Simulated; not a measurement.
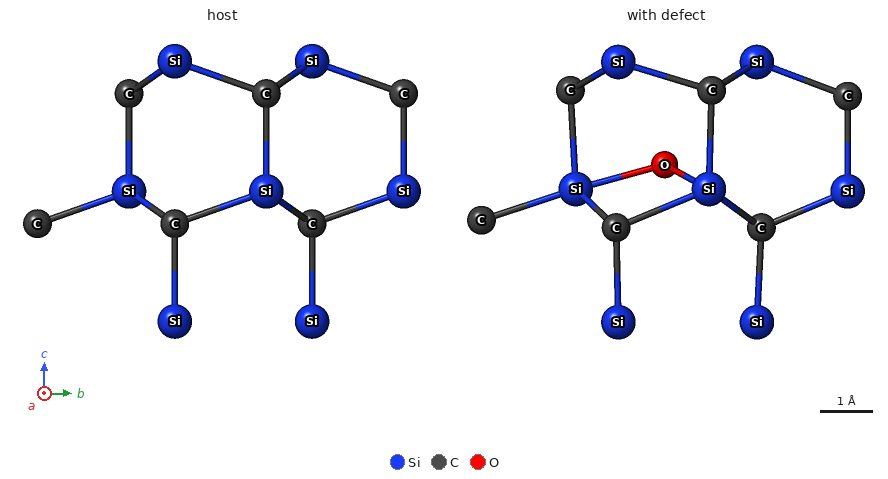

Left: perfect SiC. Right: the same region with one point defect, after relaxing the atoms in a supercell of 16 sites. Style: ball-and-stick. Shown: the atoms within 3.9 Å of one point, in a slice 5.0 Å thick across the line of sight, along the a axis.

The calculation used an electronic-structure code, DFT PBE, scalar-relativistic, plane waves, PAW. Settings: plane-wave cutoff 420 eV; k-point mesh 4 × 4 × 4; occupations gaussian; smearing width 0.01 eV; no spin polarisation. The cell is small and the k-mesh coarse, so the numbers are rough. The axes drawn are those of the host's conventional cell.

Q: Which defect is it?

A: An extra oxygen atom is put between the host's atoms (an interstitial).

The charge state of the cell is 0.

Q: What does the relaxation do around it?

A: The O atom starts with 3 Si at 1.98 Å, 6 C at 2.08 to 2.32 Å around its place and ends with 3 Si at 1.79 Å. Of the host's atoms, a carbon atom moves furthest from its site, by 0.13 Å. The O atom itself moves about 0.33 Å from where it was put, the exact value depending on how a shift of the host is counted. Relaxing the atoms from the host's sites lowers the energy by 1.28 eV. At a tolerance of 0.02 Å the relaxed supercell has space group P3m1.

Wall time of the runs, where recorded: PBE single point (16 atoms), 1.9 s; PBE relaxation (17 atoms), 25 s. They ran on 4 threads of Arm Neoverse V1. Launch command: `dft run input.yaml --threads 4 --pin off --max-ram 8192MiB --backend cpu --events-out ev --progress --plain --runs-dir out`. This isn't a like-for-like benchmark. The machines were shared, so the times are rough. The program was a development build.
